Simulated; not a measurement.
**Zr3S2: density, localisation and related maps**

The calculation's input:

```
crystal:
  lattice:
    - [2.8645729434, 1.65386196, 3.4346976948]
    - [-2.8645729434, 1.65386196, 3.4346976948]
    - [0.0, -3.3077239199, 3.4346976948]
  atoms:
    - { symbol: Zr, position: [0.1618381723, 0.8381618277, 0.5] }
    - { symbol: Zr, position: [0.5, 0.1618381723, 0.8381618277] }
    - { symbol: Zr, position: [0.8381618277, 0.5, 0.1618381723] }
    - { symbol: S, position: [0.3349612457, 0.3349612457, 0.3349612457] }
    - { symbol: S, position: [0.6650387543, 0.6650387543, 0.6650387543] }
basis:
  ecutwfc: 420
kpoints:
  mp_grid: { grid: [12, 12, 12] }
hamiltonian:
  xc: pbesol
scf:
  occupations: { method: gaussian, width: 0.15 }
output:
  forces: true
  stress: true
  eigenvalues: true
  write_density: true
  write_potential: true
  elf: true
  volumetric_format: npy
```

Run with:

```sh
dft run input.yaml --threads 1 --pin off --max-ram 2560MiB --backend cpu --events-out ev --progress --plain --runs-dir out
```

Below, planes, directions and counts refer to the conventional cell (a = 5.73 Å, b = 5.73 Å, c = 10.30 Å, α = 90.00°, β = 90.00°, γ = 120.00°).

Space group R32; a cell that goes back to a database of computed crystals (as listed there, or changed since), not necessarily the ambient phase.

Level of theory: DFT PBEsol, scalar-relativistic, plane waves, PAW.

In a PAW calculation such maps are meaningful between the atoms, not at the nuclei.

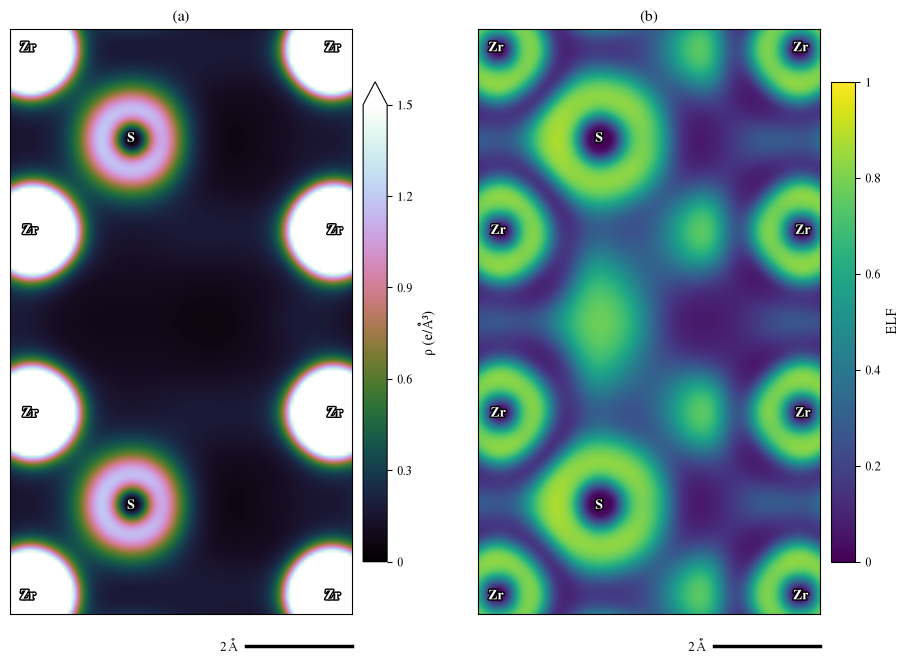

Figure 1. (a) valence charge density (pseudo); (b) ELF on the (010) plane of the conventional cell.

Describe what can be read from this map.

Answer. The plane passes through Zr and S nuclei. Zr–S (2.58 Å): the density is about 0.38 e/Å³ at the midpoint; the ELF peaks at about 0.85 in the valence shell of S, 0.8 Å from its nucleus, and is about 0.25 at the midpoint (no shared electron pair shows on this line). Between the atoms the lowest density in this plane is 0.06 e/Å³. The ELF has a maximum of about 0.80 in the space between the atoms, 2.5 Å from six Zr atoms, on no atom or two-centre bond. The features right at Zr lie inside the PAW spheres, where the map follows smoothed inner orbitals and isn't to be read closely.

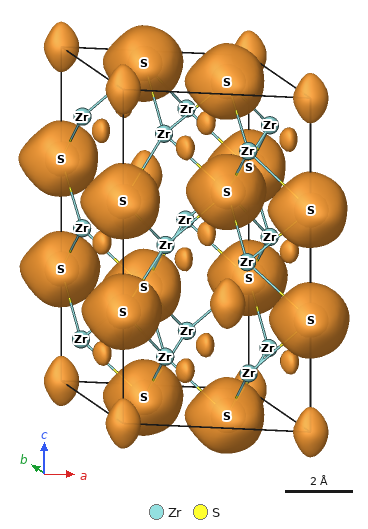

Figure 2. Isosurface of the ELF at 0.65 (orange), seen slightly off an axis. Core shells and regions of very low density are left out. Sticks mark near contacts.

What do the ELF domains correspond to?

Answer. The ELF exceeds this value in six regions wrapped around S (the valence shell of each) and twelve pockets between the atoms, centred on no nucleus (multi-centre or interstitial), counted in one cell of 15 atoms. Regions shared between cells count once.


Zr–S (2.57 Å): the ELF peaks at about 0.85 in the valence shell of S, 0.8 Å from its nucleus, and is about 0.25 at the midpoint; no localised pair shows between them.

Does the calculation make it a metal, or give it a gap?

Answer. It is metallic or semimetallic at this level of theory: no gap opens.

Time and hardware: the PBEsol single point behind this (5 atoms in its input) needed 24 s on one thread of Intel Xeon 6975P-C (Granite Rapids), with a peak memory of 0.68 GiB. The host was shared with other jobs. The program was a development build.
